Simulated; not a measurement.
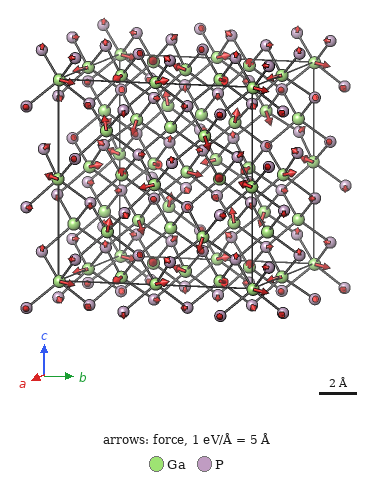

Starting geometry of a defect cell of composition Ga15P16 (cell charge −2) with the computed forces as red arrows. A ball-and-stick model of the conventional cell (2 times the calculation's cell), seen from a free direction. Lengths and directions refer to the drawn axes.

Case: Ga vacancy (site a), charge -2, atoms relaxed at the host's cell.

The calculation used DFT PBE, scalar-relativistic, plane waves, PAW. Set-up: plane-wave cutoff 420 eV; k-point mesh 3 × 3 × 3; occupations gaussian; smearing width 0.01 eV; collinear spin; atoms relaxed in a fixed cell; force threshold 0.025 eV/Å; at most 45 steps.

Is this structure relaxed? If not, where do the atoms go?

It isn't relaxed: the largest force vector, on Ga atoms, is 0.18 eV/Å. The final displacements follow the starting forces only in part (cosine between the two patterns 0.76). After 2 geometry steps the energy has fallen by 38.3 meV per cell of the calculation. The largest force component goes from 0.17 to 0.0067 eV/Å. The largest moves, 0.047 Å, are those of P atoms. Largest moves by element: P 0.047 Å, Ga 0.028 Å. The cell doesn't change. Some distances before and after: Ga–P 2.400 → 2.412 Å, Ga–P 2.369 → 2.364 Å. Among the angles between lasting bonds that change: P–Ga–P 114.0° → 116.0°.

Limits of the set-up: the cell is charged, on a uniform background, and energies carry no finite-size correction.

The PBE relaxation behind this (31 atoms in its input) needed 3 min on 4 threads of Arm Neoverse V1, with a peak memory of 2.6 GiB. The command was `dft run input.yaml --threads 4 --pin off --max-ram 8192MiB --backend cpu --events-out ev --progress --plain --runs-dir out`. The machine was shared, so the time is rough. The program was a development build.
